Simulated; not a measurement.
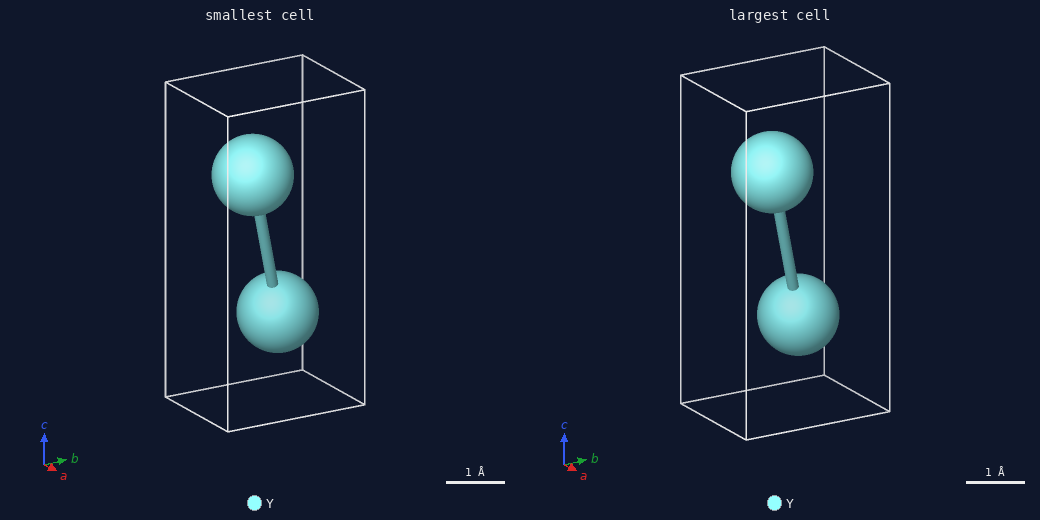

Y, hexagonal close-packed (Mg type), space group P6₃/mmc (No. 194), relaxed (cell and atoms, zero pressure) with six functionals; the smallest and the largest of the relaxed conventional cells are drawn to one scale (sticks follow a distance rule). The start was a structure as deposited in the Crystallography Open Database.

Alike in all runs: unnamed code; potentials built-in PAW; cutoff 420 eV; k mesh 8 × 8 × 5 on the run's cell of 2 atoms; occupations fermi-dirac, width 0.05 eV; no spin polarisation; no spin-orbit coupling. All runs are metallic.

| level | volume (Å³/atom) | a (Å) | c (Å) |
| --- | --- | --- | --- |
| LDA | 29.89 | 3.530 | 5.539 |
| RPBE | 34.19 | 3.698 | 5.774 |
| BLYP | ? | ? | ? |
| PBE | 32.92 | 3.653 | 5.696 |
| PBEsol | 31.33 | 3.592 | 5.609 |
| revPBE | 33.84 | 3.686 | 5.753 |

Q: Fill in the row of BLYP.

A: Volume 33.76 Å³/atom; a 3.686 Å; c 5.738 Å. That is between PBE and revPBE in volume.

Q: Order the levels by the relaxed volume, smallest first.

A: LDA (29.89 Å³/atom), PBEsol (31.33 Å³/atom), PBE (32.92 Å³/atom), BLYP (33.76 Å³/atom), revPBE (33.84 Å³/atom), RPBE (34.19 Å³/atom). Rows within a few tenths of a per cent can't be told apart.

Caveat: the plane-wave basis is chosen anew once the cell has moved, so the energies of steps on either side of that aren't comparable.

Wall time of the runs with 2 atoms in the input: PBEsol cell relaxation, 3.1 s; PBE cell relaxation, 3.8 s; revPBE cell relaxation, 3.9 s; RPBE cell relaxation, 3.9 s; LDA cell relaxation, 4.7 s; BLYP cell relaxation, 5.3 s. They ran on 2 threads of Arm Neoverse V1. Each time covers all that its run computed. The hosts were shared, and the program was a development build.
